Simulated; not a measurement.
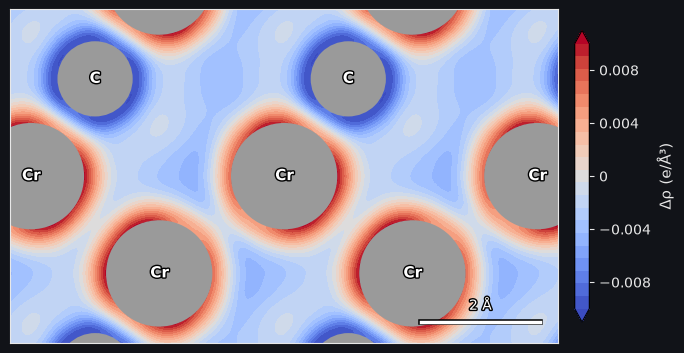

Cr₂C: difference of two self-consistent densities at the same geometry, ρ(LDA) − ρ(PBE), on the (110) plane of the conventional cell. Grey discs cover the cores, where the PAW densities can't be compared. Cores are masked to 0.9 Å (Cr) and 0.6 Å (C).

Space group P-3m1; computed without spin polarisation. The cell comes from a database of computed structures, not from a measurement.

Both runs: unnamed code, scalar-relativistic, plane waves and PAW, same cutoff, k-points and PAW files (made with PBE).

Question: How does the change of level move the electrons?

Answer: Against PBE, and outside the masked cores, the largest gain lies at the edge of the masked core of Cr, and the largest loss lies at the edge of the masked core of C.
At this volume the pressure is 4 GPa with PBE and −12 GPa with LDA.

Time and hardware: of two timed runs behind this (inputs of 3 atoms), the shorter took 48 s of wall time and the longer 51 s, on one thread of Arm Neoverse N1. The hosts were shared, so the times are rough. The program was a development build.
